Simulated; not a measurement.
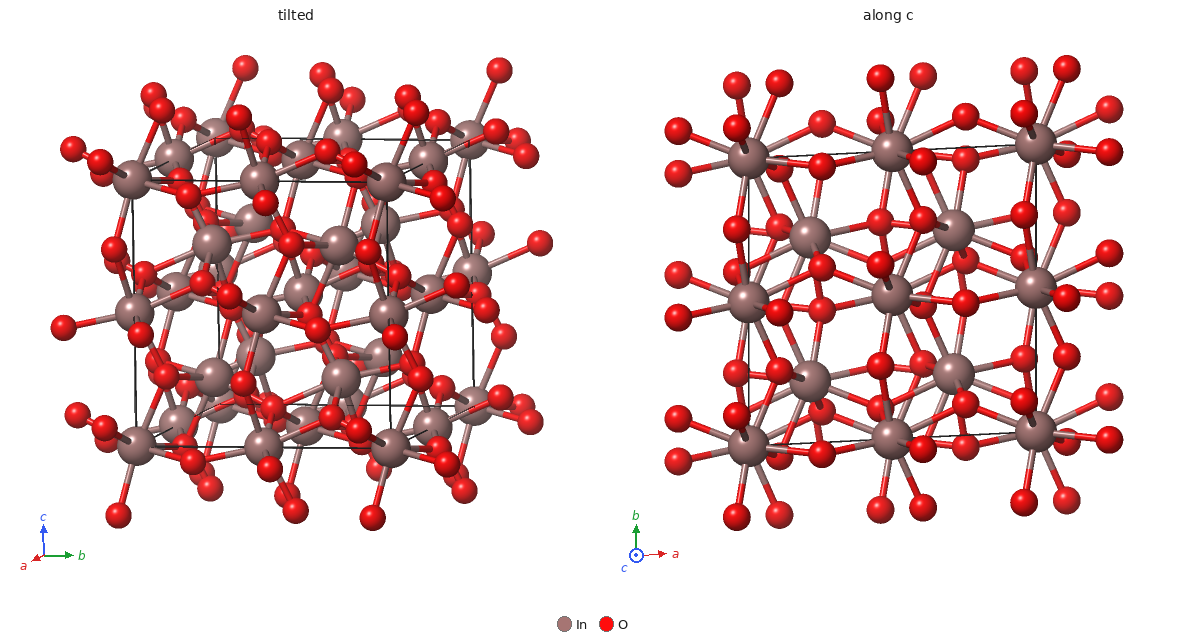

Ball-and-stick model, viewed slightly off an axis and along the c axis. The frame is the unit cell; atoms at its boundary are shown with their periodic copies. A few atoms beyond the faces are included. Cell: a = 8.102 Å, b = 8.102 Å, c = 8.102 Å, α = 86.97°, β = 86.97°, γ = 86.97°.

Give a description of the structure.

The stoichiometry is In$_{2}$O$_{3}$. Within 0.01 Å the space group is R-3c (No. 167), rhombohedral (trigonal R): corundum. In the cell are 16 In, 24 O, which makes 8 formula units. Each In atom has six O in a distorted octahedral arrangement at about 2.2 to 2.3 Å around it. Each O is bonded to four In at about 2.2 to 2.3 Å. The bonds build a three-dimensional framework.

The model was built from a structure listed in the Materials Project. The atoms were relaxed in a fixed cell with DFT PBE, scalar-relativistic, plane waves, PAW.

The PBE relaxation behind this (40 atoms in its input) needed 58 s of wall time on 8 threads of Arm Neoverse V1, with a peak memory of 2.4 GiB. The host was shared with other jobs. The program was a development build.
